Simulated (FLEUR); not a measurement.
# A series of single points on TiAu

System: TiAu (Pm-3m, 2 atoms in the cell).
Method: Kohn-Sham DFT of a periodic cell, PBEsol, all-electron, no spin polarisation (FLEUR MaX-R8.1 (later development tree)).

The 7 runs differ only in the geometry, by an even scaling of the cell at fixed fractional positions. The structure derives from an entry of the Crystallography Open Database.

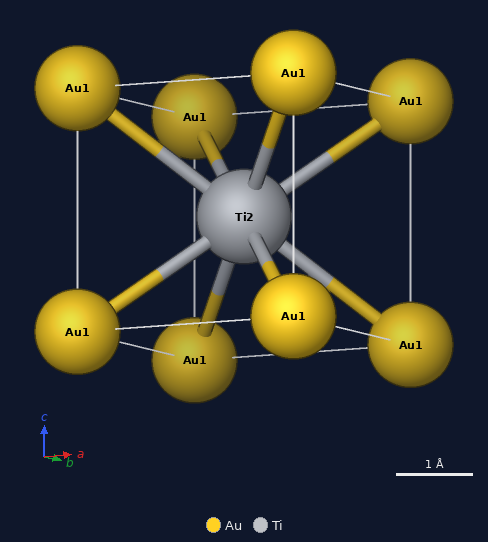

Figure 1. The structure of run 4 (ball-and-stick view of the cell of the calculation, seen at an oblique angle; atoms are numbered from 1 in the order of the input). An atom can appear more than once, as a periodic image.

**Input of run 4**
```
<?xml version="1.0" encoding="UTF-8" standalone="no"?>
<fleurInput fleurInputVersion="0.39">
   <comment>
      TiAu                                                                                                
   </comment>
   <calculationSetup>
      <cutoffs Kmax="4.1" Gmax="12.7" GmaxXC="12.7" numbands="0"/>
      <scfLoop itmax="60" minDistance="0.00001" maxIterBroyd="15" imix="Anderson" alpha="0.05" precondParam="0.0" spinf="2.0" sdNocoIR="T"/>
      <coreElectrons ctail="T" frcor="F" kcrel="0" coretail_lmax="0"/>
      <xcFunctional name="PBEs" relativisticCorrections="F"/>
      <magnetism jspins="1"/>
      <soc l_soc="F" theta="0.0" phi="0.0" spav="F"/>
      <expertModes spex="0" secvar="F"/>
      <geometryOptimization l_f="T" forcealpha="1.0" forcemix="BFGS" epsdisp="0.0005" epsforce="0.0002"/>
      <ldaU l_linMix="F" mixParam="0.05" spinf="1.0"/>
   </calculationSetup>
   <cell>
      <bzIntegration valenceElectrons="31.0" mode="hist" fermiSmearingEnergy="0.00183747">
         <kPointListSelection listName="default-1"/>
         <!-- k-points included here -->
         <xi:include xmlns:xi="http://www.w3.org/2001/XInclude" href="kpts.xml"> </xi:include>
      </bzIntegration>
      <!-- symmetry operations included here -->
      <xi:include xmlns:xi="http://www.w3.org/2001/XInclude" href="sym.xml"> </xi:include>
      <bulkLattice scale="1.0">
         <bravaisMatrix>
            <row-1>    6.1491688094483994     0.0000000000000000     0.0000000000000000</row-1>
            <row-2>    0.0000000000000000     6.1491688094483994     0.0000000000000000</row-2>
            <row-3>    0.0000000000000000     0.0000000000000000     6.1491688094483994</row-3>
         </bravaisMatrix>
      </bulkLattice>
   </cell>
   <atomSpecies>
      <species name="Gold (Au)" element="Au" atomicNumber="79">
         <mtSphere radius="2.39" gridPoints="817" logIncrement="0.016"/>
         <atomicCutoffs lmax="10" lnonsphr="10"/>
         <electronConfig flipSpins="F">
            <coreConfig>(1s1/2) (2s1/2) (2p1/2) (2p3/2) (3s1/2) (3p1/2) (3p3/2) (4s1/2) (3d3/2) (3d5/2) (4p1/2) (4p3/2) (4d3/2) (4d5/2) (4f5/2) (4f7/2)</coreConfig>
            <valenceConfig>(5s1/2) (5p1/2) (5p3/2) (6s1/2) (5d3/2) (5d5/2)</valenceConfig>
            <stateOccupation state="(6s1/2)" spinUp="0.500000" spinDown="0.500000"/>
         </electronConfig>
         <energyParameters s="6" p="6" d="5" f="5"/>
         <lo type="SCLO" l="0" n="5" eDeriv="0"/>
         <lo type="SCLO" l="1" n="5" eDeriv="0"/>
         <lo type="SCLO" l="1" n="5" eDeriv="1"/>
         <lo type="SCLO" l="2" n="5" eDeriv="2"/>
         <lo type="SCLO" l="3" n="5" eDeriv="2"/>
      </species>
      <species name="Titanium (Ti)" element="Ti" atomicNumber="22">
         <mtSphere radius="2.39" gridPoints="817" logIncrement="0.015"/>
         <atomicCutoffs lmax="10" lnonsphr="10"/>
         <electronConfig flipSpins="F">
            <coreConfig>(1s1/2) (2s1/2) (2p1/2) (2p3/2)</coreConfig>
            <valenceConfig>(3s1/2) (3p1/2) (3p3/2) (4s1/2) (3d3/2) (3d5/2)</valenceConfig>
            <stateOccupation state="(3d3/2)" spinUp="0.400000" spinDown="0.400000"/>
            <stateOccupation state="(3d5/2)" spinUp="0.600000" spinDown="0.600000"/>
         </electronConfig>
         <energyParameters s="4" p="4" d="3" f="4"/>
         <lo type="SCLO" l="0" n="3" eDeriv="0"/>
         <lo type="SCLO" l="1" n="3" eDeriv="0"/>
         <lo type="SCLO" l="1" n="3" eDeriv="1"/>
         <lo type="SCLO" l="2" n="3" eDeriv="2"/>
         <lo type="SCLO" l="3" n="4" eDeriv="2"/>
      </species>
   </atomSpecies>
   <atomGroups>
      <atomGroup species="Gold (Au)">
         <relPos label="                   1">.0000000000 .0000000000 .0000000000</relPos>
         <force calculate="T" relaxXYZ="TTT"/>
      </atomGroup>
      <atomGroup species="Titanium (Ti)">
         <relPos label="                   2">1.000/2.000 1.000/2.000 1.000/2.000</relPos>
         <force calculate="T" relaxXYZ="TTT"/>
      </atomGroup>
   </atomGroups>
   <output dos="F" band="F" slice="F">
      <checks vchk="F" cdinf="F"/>
      <bandDOS minEnergy="-.5*Htr" maxEnergy="0.5*Htr" sigma="0.015" storeEVData="T"/>
      <vacuumDOS vacdos="F" integ="F" star="F" nstars="0" locx1="0.0" locy1="0.0" locx2="0.0" locy2="0.0" nstm="0" tworkf="0.0"/>
      <unfoldingBand unfoldBand="F" supercellX="1" supercellY="1" supercellZ="1"/>
      <plotting iplot="0" polar="F">
         <plot TwoD="T" vec1="  1.0  0.0  0.0" vec2="  0.0  1.0  0.0" vec3="  0.0  0.0  1.0" zero="  0.0  0.0  0.0" file="plot"/>
      </plotting>
      <chargeDensitySlicing numkpt="0" minEigenval="0.0" maxEigenval="0.0" nnne="0" pallst="F"/>
      <specialOutput eonly="F"/>
      <moessbauerParams electricFieldGradient="T" isomerShift="T" coreHyperfine="T" valenceHyperfine="T"/>
      <magneticCircularDichroism mcd="F" energyLo="-10.0" energyUp="0.0"/>
   </output>
  <!-- We include the file relax.xml here to enable relaxations (see documentation) -->
  <xi:include xmlns:xi="http://www.w3.org/2001/XInclude" href="relax.xml"> <xi:fallback/> </xi:include>
</fleurInput>
```

Command:
```bash
inpgen -f crystal.txt -profile fastHighL; fleur_MPI
```

Run 2 has the same physical settings and fractional positions; its lattice vectors (Å) are:
```
   3.210022    0.000000    0.000000
   0.000000    3.210022    0.000000
   0.000000    0.000000    3.210022
```

**Results, with one run withheld**

| run | volume per atom (Å³) | free energy per atom, from the lowest run given (meV) |
| --- | --- | --- |
| 1 | 16.194 | 5.11 |
| 2 | 16.538 | ? |
| 3 | 16.883 | 0.00 |
| 4 | 17.228 | 7.48 |
| 5 | 17.572 | 21.03 |
| 6 | 17.917 | 39.72 |
| 7 | 18.261 | 62.92 |

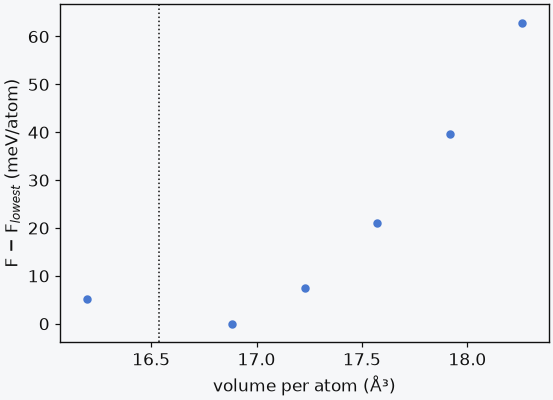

Figure 2. Free energy per atom of the runs given; the dotted line marks run 2.

Fit the runs given and predict run 2.

A cubic polynomial in V^(−2/3) (the Birch–Murnaghan form), fitted to the 6 runs given, misses them by at most 0.09 meV per atom. With x = V^(−2/3) − 0.14938 Å⁻², it reads F = 10.643 − 6155.7 x + 7.7116e+05 x² + 1.4208e+06 x³ (meV per atom). At run 2 it gives −1.13 meV per atom, and the run itself gives −1.22. The fit has its minimum at 16.656 Å³ per atom, where V d²F/dV² gives 158 GPa: the bulk modulus at this level, since symmetry fixes the shape and the positions.

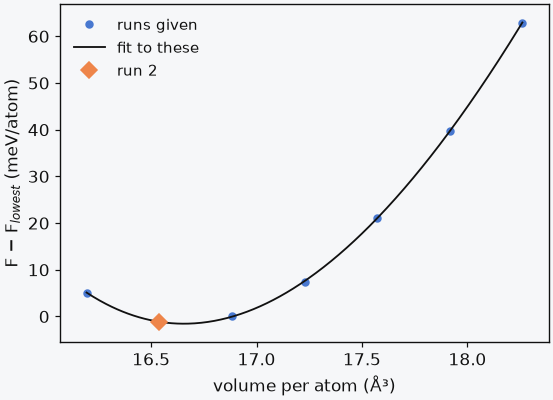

Figure 3. The fit and the withheld run.

**Output (run 2)**
```
Welcome to FLEUR        (www.flapw.de)
      MaX-Release 8.1          (www.max-centre.eu)

 ========== k-point set info ==========
 Selected k-point list: default-1
 k-point list type: mesh
 8 x 8 x 8
 Number of k points: 35

 ------------Calculation Setup---------------------------
 Number of MPI-tasks      :            1
 Number of PE/node        :            1
 Number of OMP-threads    :            1
 Most efficient MPI parallelization for:
           1           5           7          35
 Additional eigenvalue parallelization possible
 Number of basis functions:          350
 Approximate size of matrices (H+S) per k-point:         0.002 GB
 --------------------------------------------------------

 Iteration:     1   Distance:      21.51857588 me/bohr^3

 Iteration:     2   Distance:      16.83741833 me/bohr^3

 Iteration:     3   Distance:       8.78293175 me/bohr^3

 Iteration:     4   Distance:       6.55532542 me/bohr^3

 Iteration:     5   Distance:       3.93595109 me/bohr^3

 Iteration:     6   Distance:       2.83993792 me/bohr^3

 Iteration:     7   Distance:       2.10419354 me/bohr^3

 Iteration:     8   Distance:       0.25162264 me/bohr^3

 Iteration:     9   Distance:       0.15329155 me/bohr^3

 Iteration:    10   Distance:       0.02772132 me/bohr^3

 Iteration:    11   Distance:       0.01521887 me/bohr^3

 Iteration:    12   Distance:       0.00182117 me/bohr^3

 Iteration:    13   Distance:       0.00158153 me/bohr^3

 Iteration:    14   Distance:       0.00008224 me/bohr^3

 Iteration:    15   Distance:       0.00005401 me/bohr^3

 Iteration:    16   Distance:       0.00004254 me/bohr^3

 Iteration:    17   Distance:       0.00001877 me/bohr^3

 Iteration:    18   Distance:       0.00000574 me/bohr^3

 ********************************************************************
 Run finished successfully
 Stop message:
   all done
 ********************************************************************
```

Notes: Spin–orbit coupling is left out, which matters for Au.

Wall-clock times with 2 atoms in the input: PBEsol equation of state (6 runs), 36 to 43 s each; PBEsol single point, 66 s. They ran on one thread of Arm Neoverse V2. This isn't a like-for-like benchmark. The hosts were shared with other jobs.
